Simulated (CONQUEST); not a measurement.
Geometry relaxation of C (part 2 of 3)

C (4 atoms in the cell); Kohn-Sham DFT of a periodic cell, PBE with D2, PseudoDojo NC PBE, no spin polarisation (CONQUEST 1.3); 7×7×5 k-mesh, methfessel-paxton of 0.05 eV. The structure derives from an entry of the Crystallography Open Database.

Geometry of the input (Å; fractional positions):
```
2.5221  0.0000  0.0000
0.0000  2.5221  0.0000
0.0000  0.0000  3.5667
C  0.0046  0.4974  0.2504
C  0.5046  0.9974  0.7504
C  0.4875  0.4953  0.9939
C  0.9875  0.9953  0.4939
```

**Output, continued**
```
    Force Residual:              0.00289260 Ha/a0
    Maximum force:               0.00227837 Ha/a0
    Force tolerance:             0.00050000 Ha/a0
    Energy change:              -0.00000641 Ha
      single_step: initial energy is       -24.054190 Ha
      PulayMixSC: Starting Pulay mixing, A_up =  0.300 A_dn =  0.300
      PulayMixSC: Spin non-polarised calculation.
          Proc:     0 findFermi_fixspin: Warning! Diag.NElecLess >= total number of electrons for spin channel  1 setting it equal to number of electrons, but this is slow and you may want to change it to something smaller.
          Harris-Foulkes Energy            :       -24.054191427290885 Ha
          Free Energy (E-TS)               :       -24.054190330655530 Ha
      PulayMixSC: Pulay iteration     1 residual:              0.48927E-05
          Proc:     0 findFermi_fixspin: Warning! Diag.NElecLess >= total number of electrons for spin channel  1 setting it equal to number of electrons, but this is slow and you may want to change it to something smaller.
          Harris-Foulkes Energy            :       -24.054191963141669 Ha
          Free Energy (E-TS)               :       -24.054190861668236 Ha
      PulayMixSC: Pulay iteration     2 residual:              0.32110E-05
          Proc:     0 findFermi_fixspin: Warning! Diag.NElecLess >= total number of electrons for spin channel  1 setting it equal to number of electrons, but this is slow and you may want to change it to something smaller.
          Harris-Foulkes Energy            :       -24.054191661651590 Ha
          Free Energy (E-TS)               :       -24.054190558357636 Ha
      PulayMixSC: Pulay iteration     3 residual:              0.32255E-06
      PulayMixSC: Reached SCF tolerance of  0.32255E-06 after      3 iterations
      | Number of electrons      =        16.000002
      | GS Energy with kT -> 0   =       -24.054190926122288 Ha
      | Free Energy as E-TS      =       -24.054190558357636 Ha
      |* Harris-Foulkes energy   =       -24.054191661651590 Ha
      |* DFT total energy        =       -24.054191661645230 Ha
      get_E_and_F: Change in energy during last step of electronic optimisation:  0.30149E-06

      force: Forces on atoms (Ha/a0)
      force:  Atom   X              Y              Z
      force:     1   0.0022321152   0.0003182694   0.0013479438
      force:     2   0.0022321152   0.0003182696   0.0013479438
      force:     3  -0.0022383717  -0.0003267481  -0.0013576421
      force:     4  -0.0022383717  -0.0003267484  -0.0013576421

      force: Maximum force :        0.00223837(Ha/a0) on atom         3 in x direction
      force: Force Residual:        0.00263257 Ha/a0
      force: Total stress:      -3050.81366814     0.02963811    -3.99791885 GPa
                             0.02816350 -3045.98322121     0.47769350
                            -3.97345350     0.48936464 -3048.80106398
      force: Average pressure:   3048.53265111 GPa

      Simulation cell dimensions:     4.7660 a0 x     4.7660 a0 x     6.7402 a0

      Atomic coordinates (a0)
         Atom         X         Y         Z  Species
            1    4.7457    2.3654    1.6651        1
            2    2.3627    4.7484    5.0352        1
            3    2.3658    2.3658    6.7221        1
            4    4.7488    4.7488    3.3520        1
    sqnm: search direction has magnitude          0.00014439

    GeomOpt - Iter:    4 MaxF:   0.00223837 Ha/a0 E:     -24.05419166 Ha dE:    -0.00000130 Ha

    Force Residual:              0.00263257 Ha/a0
    Maximum force:               0.00223837 Ha/a0
    Force tolerance:             0.00050000 Ha/a0
    Energy change:              -0.00000130 Ha
      single_step: initial energy is       -24.054192 Ha
      PulayMixSC: Starting Pulay mixing, A_up =  0.300 A_dn =  0.300
      PulayMixSC: Spin non-polarised calculation.
          Proc:     0 findFermi_fixspin: Warning! Diag.NElecLess >= total number of electrons for spin channel  1 setting it equal to number of electrons, but this is slow and you may want to change it to something smaller.
          Harris-Foulkes Energy            :       -24.054192749976295 Ha
          Free Energy (E-TS)               :       -24.054191602425071 Ha
      PulayMixSC: Pulay iteration     1 residual:              0.18804E-05
          Proc:     0 findFermi_fixspin: Warning! Diag.NElecLess >= total number of electrons for spin channel  1 setting it equal to number of electrons, but this is slow and you may want to change it to something smaller.
          Harris-Foulkes Energy            :       -24.054192149351650 Ha
          Free Energy (E-TS)               :       -24.054191003985679 Ha
      PulayMixSC: Pulay iteration     2 residual:              0.12434E-05
          Proc:     0 findFermi_fixspin: Warning! Diag.NElecLess >= total number of electrons for spin channel  1 setting it equal to number of electrons, but this is slow and you may want to change it to something smaller.
          Harris-Foulkes Energy            :       -24.054192229517653 Ha
          Free Energy (E-TS)               :       -24.054191081569666 Ha
      PulayMixSC: Pulay iteration     3 residual:              0.13686E-06
      PulayMixSC: Reached SCF tolerance of  0.13686E-06 after      3 iterations
      | Number of electrons      =        16.000000
      | GS Energy with kT -> 0   =       -24.054191464218995 Ha
      | Free Energy as E-TS      =       -24.054191081569666 Ha
      |* Harris-Foulkes energy   =       -24.054192229517653 Ha
      |* DFT total energy        =       -24.054192229515245 Ha
      get_E_and_F: Change in energy during last step of electronic optimisation: -0.80166E-07

      force: Forces on atoms (Ha/a0)
      force:  Atom   X              Y              Z
      force:     1   0.0020590376   0.0002760008   0.0012522813
      force:     2   0.0020590376   0.0002760018   0.0012522813
      force:     3  -0.0020652182  -0.0002843953  -0.0012620167
      force:     4  -0.0020652183  -0.0002843964  -0.0012620167

      force: Maximum force :        0.00206522(Ha/a0) on atom         4 in x direction
      force: Force Residual:        0.00243133 Ha/a0
      force: Total stress:      -3050.62883661     0.02810179    -3.68036369 GPa
                             0.02655488 -3046.16672546     0.41425819
                            -3.65654863     0.42626326 -3048.79930807
      force: Average pressure:   3048.53162338 GPa

      Simulation cell dimensions:     4.7660 a0 x     4.7660 a0 x     6.7402 a0

      Atomic coordinates (a0)
         Atom         X         Y         Z  Species
            1    4.7458    2.3654    1.6652        1
            2    2.3628    4.7484    5.0353        1
            3    2.3657    2.3658    6.7220        1
            4    4.7487    4.7488    3.3520        1
    sqnm: search direction has magnitude          0.00017961

    GeomOpt - Iter:    5 MaxF:   0.00206522 Ha/a0 E:     -24.05419223 Ha dE:    -0.00000057 Ha

    Force Residual:              0.00243133 Ha/a0
    Maximum force:               0.00206522 Ha/a0
    Force tolerance:             0.00050000 Ha/a0
    Energy change:              -0.00000057 Ha
      single_step: initial energy is       -24.054192 Ha
      PulayMixSC: Starting Pulay mixing, A_up =  0.300 A_dn =  0.300
      PulayMixSC: Spin non-polarised calculation.
          Proc:     0 findFermi_fixspin: Warning! Diag.NElecLess >= total number of electrons for spin channel  1 setting it equal to number of electrons, but this is slow and you may want to change it to something smaller.
          Harris-Foulkes Energy            :       -24.054192743697858 Ha
          Free Energy (E-TS)               :       -24.054191552553824 Ha
      PulayMixSC: Pulay iteration     1 residual:              0.17996E-05
          Proc:     0 findFermi_fixspin: Warning! Diag.NElecLess >= total number of electrons for spin channel  1 setting it equal to number of electrons, but this is slow and you may want to change it to something smaller.
          Harris-Foulkes Energy            :       -24.054193438074527 Ha
          Free Energy (E-TS)               :       -24.054192242034990 Ha
      PulayMixSC: Pulay iteration     2 residual:              0.11815E-05
          Proc:     0 findFermi_fixspin: Warning! Diag.NElecLess >= total number of electrons for spin channel  1 setting it equal to number of electrons, but this is slow and you may want to change it to something smaller.
          Harris-Foulkes Energy            :       -24.054193403949540 Ha
          Free Energy (E-TS)               :       -24.054192205961012 Ha
      PulayMixSC: Pulay iteration     3 residual:              0.13230E-06
      PulayMixSC: Reached SCF tolerance of  0.13230E-06 after      3 iterations
      | Number of electrons      =        16.000002
      | GS Energy with kT -> 0   =       -24.054192605290520 Ha
      | Free Energy as E-TS      =       -24.054192205961012 Ha
      |* Harris-Foulkes energy   =       -24.054193403949540 Ha
      |* DFT total energy        =       -24.054193403948197 Ha
      get_E_and_F: Change in energy during last step of electronic optimisation:  0.34125E-07

      force: Forces on atoms (Ha/a0)
      force:  Atom   X              Y              Z
      force:     1   0.0018840428   0.0002836137   0.0011822457
      force:     2   0.0018840428   0.0002836133   0.0011822457
      force:     3  -0.0018901735  -0.0002920023  -0.0011918859
      force:     4  -0.0018901736  -0.0002920019  -0.0011918859

      force: Maximum force :        0.00189017(Ha/a0) on atom         4 in x direction
      force: Force Residual:        0.00224793 Ha/a0
      force: Total stress:      -3050.48925057     0.02811536    -3.35815056 GPa
                             0.02671444 -3046.30917607     0.42196249
                            -3.33477386     0.43416522 -3048.79441570
      force: Average pressure:   3048.53094745 GPa

      Simulation cell dimensions:     4.7660 a0 x     4.7660 a0 x     6.7402 a0

      Atomic coordinates (a0)
         Atom         X         Y         Z  Species
            1    4.7459    2.3654    1.6652        1
            2    2.3629    4.7484    5.0353        1
            3    2.3655    2.3657    6.7219        1
            4    4.7485    4.7487    3.3518        1
    sqnm: search direction has magnitude          0.00159092

    GeomOpt - Iter:    6 MaxF:   0.00189017 Ha/a0 E:     -24.05419340 Ha dE:    -0.00000117 Ha

    Force Residual:              0.00224793 Ha/a0
    Maximum force:               0.00189017 Ha/a0
    Force tolerance:             0.00050000 Ha/a0
    Energy change:              -0.00000117 Ha
      single_step: initial energy is       -24.054193 Ha
      PulayMixSC: Starting Pulay mixing, A_up =  0.300 A_dn =  0.300
      PulayMixSC: Spin non-polarised calculation.
          Proc:     0 findFermi_fixspin: Warning! Diag.NElecLess >= total number of electrons for spin channel  1 setting it equal to number of electrons, but this is slow and you may want to change it to something smaller.
          Harris-Foulkes Energy            :       -24.054197328270355 Ha
          Free Energy (E-TS)               :       -24.054196011890348 Ha
      PulayMixSC: Pulay iteration     1 residual:              0.20051E-04
          Proc:     0 findFermi_fixspin: Warning! Diag.NElecLess >= total number of electrons for spin channel  1 setting it equal to number of electrons, but this is slow and you may want to change it to something smaller.
          Harris-Foulkes Energy            :       -24.054197064486658 Ha
          Free Energy (E-TS)               :       -24.054195750505233 Ha
      PulayMixSC: Pulay iteration     2 residual:              0.13074E-04
          Proc:     0 findFermi_fixspin: Warning! Diag.NElecLess >= total number of electrons for spin channel  1 setting it equal to number of electrons, but this is slow and you may want to change it to something smaller.
          Harris-Foulkes Energy            :       -24.054196427897420 Ha
          Free Energy (E-TS)               :       -24.054195118292863 Ha
      PulayMixSC: Pulay iteration     3 residual:              0.12304E-05
          Proc:     0 findFermi_fixspin: Warning! Diag.NElecLess >= total number of electrons for spin channel  1 setting it equal to number of electrons, but this is slow and you may want to change it to something smaller.
          Harris-Foulkes Energy            :       -24.054196443829156 Ha
          Free Energy (E-TS)               :       -24.054195134110515 Ha
      PulayMixSC: Pulay iteration     4 residual:              0.58341E-07
      PulayMixSC: Reached SCF tolerance of  0.58341E-07 after      4 iterations
      | Number of electrons      =        15.999999
      | GS Energy with kT -> 0   =       -24.054195570683394 Ha
      | Free Energy as E-TS      =       -24.054195134110515 Ha
      |* Harris-Foulkes energy   =       -24.054196443829156 Ha
      |* DFT total energy        =       -24.054196443828516 Ha
      get_E_and_F: Change in energy during last step of electronic optimisation: -0.15932E-07

      force: Forces on atoms (Ha/a0)
      force:  Atom   X              Y              Z
      force:     1   0.0000203619  -0.0000826145  -0.0001446387
      force:     2   0.0000203619  -0.0000826178  -0.0001446387
      force:     3  -0.0000263358   0.0000738561   0.0001351187
      force:     4  -0.0000263358   0.0000738596   0.0001351187

      force: Maximum force :        0.00014464(Ha/a0) on atom         2 in z direction
      force: Force Residual:        0.00016212 Ha/a0
      force: Total stress:      -3048.20000239     0.01078170    -0.07387555 GPa
                             0.00844623 -3048.60486640    -0.16513479
                            -0.05874021    -0.14815747 -3048.77285879
      force: Average pressure:   3048.52590919 GPa

      Simulation cell dimensions:     4.7660 a0 x     4.7660 a0 x     6.7402 a0

      Atomic coordinates (a0)
         Atom         X         Y         Z  Species
            1    4.7472    2.3656    1.6661        1
            2    2.3642    4.7486    5.0362        1
            3    2.3642    2.3654    6.7210        1
            4    4.7472    4.7484    3.3509        1
    sqnm: search direction has magnitude          0.00030924

    GeomOpt - Iter:    7 MaxF:   0.00014464 Ha/a0 E:     -24.05419644 Ha dE:    -0.00000304 Ha

    Force Residual:              0.00016212 Ha/a0
    Maximum force:               0.00014464 Ha/a0
    Force tolerance:             0.00050000 Ha/a0
    Energy change:              -0.00000304 Ha

    GeomOpt converged in    7 iterations
    sqnm: maximum force below threshold:      0.00014 Ha/a0

    BIBLIOGRAPHY: Please consider citing the following references in the conquest.bib file

    CONQUEST:         Bowler2002pt, Miyazaki2004, Nakata2020
    Basis:            Bowler2019
    DM:               Bowler:2006xr
    Pseudopotentials: Hamann2013, Bowler2019
    XC functional:    Perdew1996
```

**File coords.dat**
```
    4.7660140857     0.0000000000     0.0000000000
    0.0000000000     4.7660140857     0.0000000000
    0.0000000000     0.0000000000     6.7401617577
4
  0.0045825000   0.4973565000   0.2504195000 1 T T T
  0.5045825000   0.9973565000   0.7504195000 1 T T T
  0.4875410000   0.4953390000   0.9939420000 1 T T T
  0.9875410000   0.9953390000   0.4939420000 1 T T T
```

**File coord_next.dat**
```
      4.76601408570000018      0.00000000000000000      0.00000000000000000
      0.00000000000000000      4.76601408570000018      0.00000000000000000
      0.00000000000000000      0.00000000000000000      6.74016175770000014
       4
      0.99604378321948384      0.49634714212973879      0.24718560959887309     1  T  T  T
      0.49604378322157955      0.99634714156752113      0.74718560959747116     1  T  T  T
      0.49606243885855072      0.49631270459160504      0.99715925734536914     1  T  T  T
      0.99606243885354995      0.99631270513077763      0.49715925734533417     1  T  T  T
```

**Trajectory as extended XYZ (Å, eV, eV/Å), 8 frames, from step=0 to step=7**
```
4
Lattice="2.5221 0.0000 0.0000 0.0000 2.5221 0.0000 0.0000 0.0000 3.5667" Properties=species:S:1:pos:R:3:forces:R:3 step=0 energy=-654.45877
C     0.0116    1.2544    0.8932   -1.5619  -0.2155  -0.7920
C     1.2726    2.5154    2.6766   -1.5619  -0.2155  -0.7920
C     1.2296    1.2493    3.5451    1.5635   0.2129   0.7916
C     2.4906    2.5103    1.7618    1.5635   0.2129   0.7916
4
Lattice="2.5221 0.0000 0.0000 0.0000 2.5221 0.0000 0.0000 0.0000 3.5667" Properties=species:S:1:pos:R:3:forces:R:3 step=1 energy=-654.54167
C     2.5175    1.2521    0.8850   -0.7208  -0.0447  -0.4518
C     1.2565    2.5132    2.6684   -0.7208  -0.0447  -0.4518
C     1.2457    1.2515    3.5533    0.7207   0.0441   0.4518
C     2.5067    2.5125    1.7699    0.7207   0.0441   0.4518
4
Lattice="2.5221 0.0000 0.0000 0.0000 2.5221 0.0000 0.0000 0.0000 3.5667" Properties=species:S:1:pos:R:3:forces:R:3 step=2 energy=-654.54769
C     2.5109    1.2518    0.8808    0.1713   0.0032   0.1209
C     1.2499    2.5128    2.6641    0.1713   0.0032   0.1209
C     1.2524    1.2518    3.5575   -0.1716  -0.0037  -0.1214
C     2.5134    2.5129    1.7742   -0.1716  -0.0037  -0.1214
4
Lattice="2.5221 0.0000 0.0000 0.0000 2.5221 0.0000 0.0000 0.0000 3.5667" Properties=species:S:1:pos:R:3:forces:R:3 step=3 energy=-654.54787
C     2.5113    1.2519    0.8810    0.1168  -0.0056   0.0914
C     1.2503    2.5129    2.6643    0.1168  -0.0056   0.0914
C     1.2520    1.2518    3.5573   -0.1172   0.0051  -0.0919
C     2.5130    2.5128    1.7740   -0.1172   0.0051  -0.0919
4
Lattice="2.5221 0.0000 0.0000 0.0000 2.5221 0.0000 0.0000 0.0000 3.5667" Properties=species:S:1:pos:R:3:forces:R:3 step=4 energy=-654.54790
C     2.5113    1.2517    0.8811    0.1148   0.0164   0.0693
C     1.2503    2.5127    2.6645    0.1148   0.0164   0.0693
C     1.2519    1.2519    3.5572   -0.1151  -0.0168  -0.0698
C     2.5130    2.5129    1.7738   -0.1151  -0.0168  -0.0698
4
Lattice="2.5221 0.0000 0.0000 0.0000 2.5221 0.0000 0.0000 0.0000 3.5667" Properties=species:S:1:pos:R:3:forces:R:3 step=5 energy=-654.54792
C     2.5114    1.2517    0.8812    0.1059   0.0142   0.0644
C     1.2504    2.5128    2.6646    0.1059   0.0142   0.0644
C     1.2519    1.2519    3.5572   -0.1062  -0.0146  -0.0649
C     2.5129    2.5129    1.7738   -0.1062  -0.0146  -0.0649
4
Lattice="2.5221 0.0000 0.0000 0.0000 2.5221 0.0000 0.0000 0.0000 3.5667" Properties=species:S:1:pos:R:3:forces:R:3 step=6 energy=-654.54795
C     2.5114    1.2517    0.8812    0.0969   0.0146   0.0608
C     1.2504    2.5127    2.6645    0.0969   0.0146   0.0608
C     1.2518    1.2519    3.5571   -0.0972  -0.0150  -0.0613
C     2.5128    2.5129    1.7737   -0.0972  -0.0150  -0.0613
4
Lattice="2.5221 0.0000 0.0000 0.0000 2.5221 0.0000 0.0000 0.0000 3.5667" Properties=species:S:1:pos:R:3:forces:R:3 step=7 energy=-654.54803
C     2.5121    1.2518    0.8816    0.0010  -0.0042  -0.0074
C     1.2511    2.5129    2.6650    0.0010  -0.0042  -0.0074
C     1.2511    1.2517    3.5566   -0.0014   0.0038   0.0069
C     2.5121    2.5128    1.7732   -0.0014   0.0038   0.0069
```

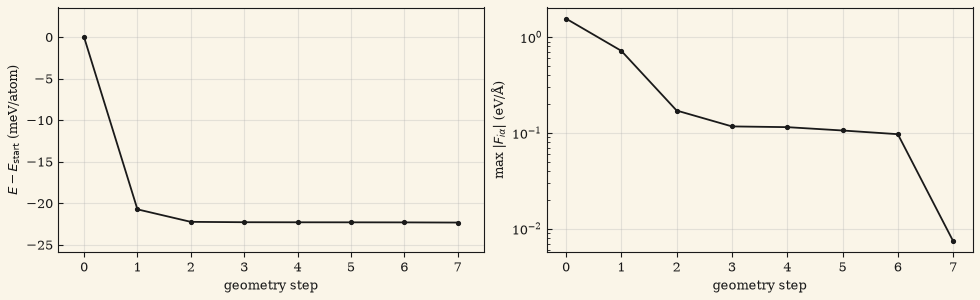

Fig. 1: Progress of the relaxation, step by step (steps are counted from 0).

Launch command: `Conquest`.
